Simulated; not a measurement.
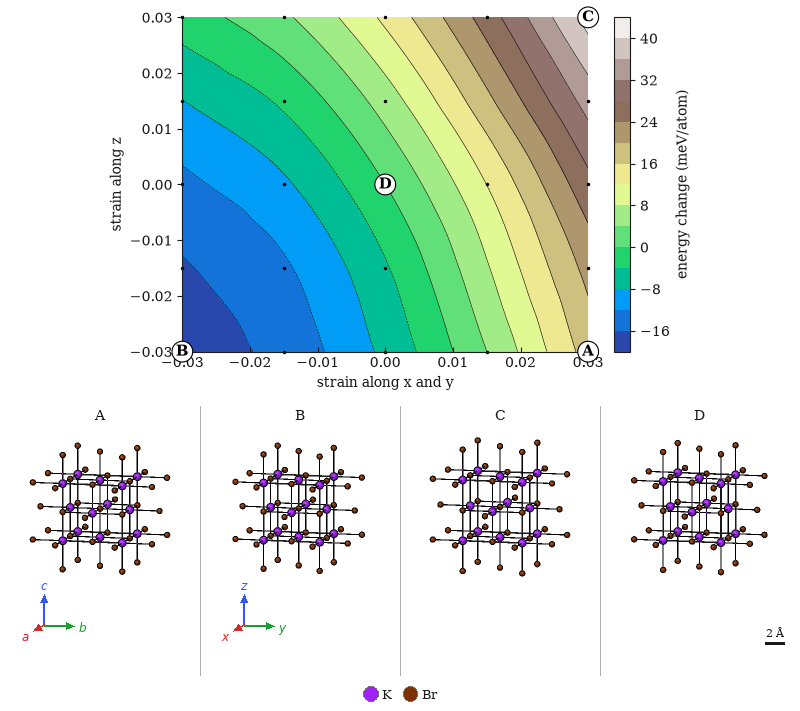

Energy scan for solid KBr (Fm-3m), in which the cell is strained equally along x and y and separately along z, with the atoms kept at their fractional coordinates. x, y and z are the Cartesian axes of the input. The map is interpolated between the computed points (dots). The lettered frames are marked on it. The picture is a ball-and-stick view of the conventional cell (4 times the calculation's cell), seen slightly off an axis. Lengths and directions refer to the drawn axes.

Computed with an electronic-structure code, DFT LDA, scalar-relativistic, plane waves, PAW. Settings: plane-wave cutoff 420 eV; k-point mesh 6 × 6 × 6; occupations gaussian; smearing width 0.05 eV; no spin polarisation. Energies (free energies at the smearing named) are counted from the cell as listed in its source, which wasn't relaxed.

> Describe the energy landscape.

In pairs of (strain along x and y; strain along z): the lowest computed point lies at (−0.030, −0.030) (−18.0 meV/atom), the highest at (0.030, 0.030) (41.6 meV/atom). It lies on the edge of the grid, so the true minimum may be outside the range scanned. The pressure runs from −2.4 GPa at (0.030, 0.030) to −0.1 GPa at (−0.030, −0.030). The frames lie at A (0.030, −0.030): 17.7 meV/atom, B (−0.030, −0.030): −18.0 meV/atom, C (0.030, 0.030): 41.6 meV/atom, D (0.000, 0.000): 0.0 meV/atom.

The computed points:

Rows: strain along x and y; columns: strain along z; values in meV/atom; a dash marks a point that wasn't computed.

|  | −0.030 | −0.015 | 0.000 | 0.015 | 0.030 |
| --- | --- | --- | --- | --- | --- |
| −0.030 | −18.0 | −16.4 | −13.0 | −8.1 | −2.0 |
| −0.015 | −14.6 | −12.6 | −8.6 | −3.2 | 3.3 |
| 0.000 | −7.0 | −4.4 | 0.0 | 5.9 | 12.9 |
| 0.015 | 4.0 | – | 12.0 | – | 25.9 |
| 0.030 | 17.7 | 21.3 | 26.8 | 33.7 | 41.6 |

Cost: 23 of the runs behind this (LDA single point; inputs of 2 atoms) took 0.78 to 1.8 s of wall time each (median 1.3 s), on one thread (processor not recorded). Launch command: `dft run input.yaml --threads 1 --pin off --max-ram 1228MiB --backend cpu --events-out ev --progress --plain --runs-dir out`. The program was a development build.
